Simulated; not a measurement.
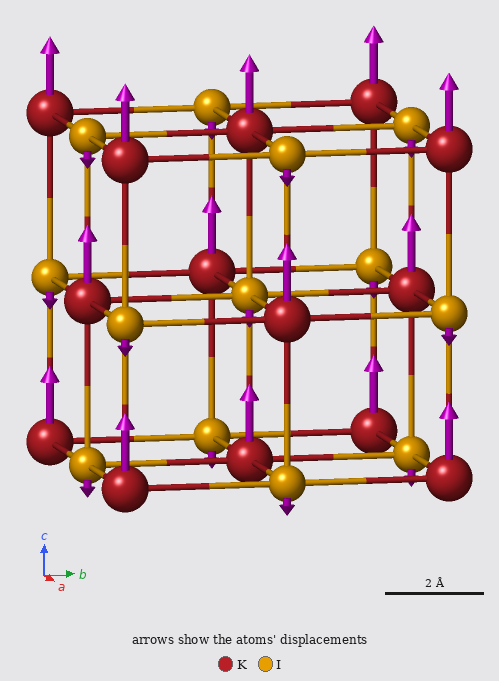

The lowest optical mode of crystalline KI relaxed at 1 GPa, space group Fm-3m (No. 225), at the zone centre. Displacements are drawn as purple arrows; their common scale and sign are arbitrary. The picture is a ball-and-stick view of the conventional cell (4 times the calculation's cell), seen slightly off an axis. Lengths and directions refer to the drawn axes.

Method: DFT PBEsol, scalar-relativistic, plane waves, PAW. Settings: plane-wave cutoff 420 eV; k-point mesh 6 × 6 × 6; occupations fixed; target pressure 1 GPa; no spin polarisation.

Frequencies are those without the non-analytic (LO–TO) term.

**Is the structure stable against all modes at this point?**

Yes: this softest mode has a real frequency, and so have all others here. That speaks for this wave vector alone: the rest of the zone isn't judged here. This is the T₁u mode (triply degenerate; one member of the set is drawn) at 116 cm⁻¹, the only optical level, infrared-active by symmetry. The K sublattice moves against the I sublattice, along c; it stretches short I–K bonds (3.42 Å); the kinetic energy is shared as K 76 %, I 24 %. Its infrared intensity is 2.9 (D/Å)²/amu for the set. The value is the transverse one; the longitudinal partner lies at 147 cm⁻¹.

The PBEsol phonon run behind this needed 57 s on one thread of Intel Xeon Platinum 8259CL (Skylake/Cascade Lake), with a peak memory of 0.58 GiB. Command: `dft run input.yaml --threads 1 --pin off --max-ram 1228MiB --backend cpu --events-out ev --progress --plain --runs-dir out`. The host was shared, and the program was a development build.
